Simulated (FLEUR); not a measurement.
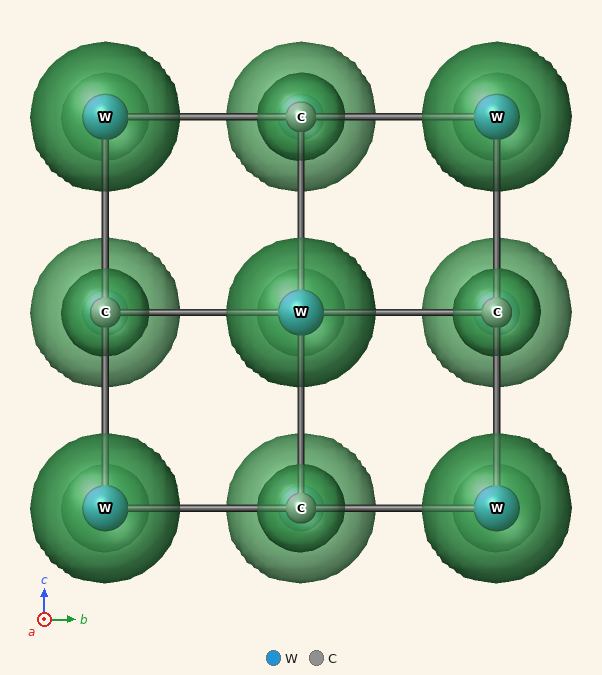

WC. Isosurface of the electron density at 1.5 e/Å³ (green), seen along the a axis. Sticks mark near contacts.

Space group Fm-3m; a cell that goes back to a database of computed crystals (as listed there, or changed since), not necessarily the ambient phase.

All numbers below come from Kohn-Sham DFT of a periodic cell, PBEsol, all-electron in FLEUR MaX-R8.1 (later development tree).

Question: Which contacts does the surface bridge?

Answer: At this value the density breaks into separate islands. It bridges none of the near contacts. It is pinched off along the sampled W–C (2.19 Å) contacts. On the grid the lowest density along these lines, outside the cores, is 0.63 e/Å³ (W–C, 2.19 Å).

Run time: a run of the PBEsol single point behind this (2 atoms in its input) needed 48 s of wall time on one thread of Intel Xeon 6975P-C (Granite Rapids). The host was shared with other jobs, which can slow a run.
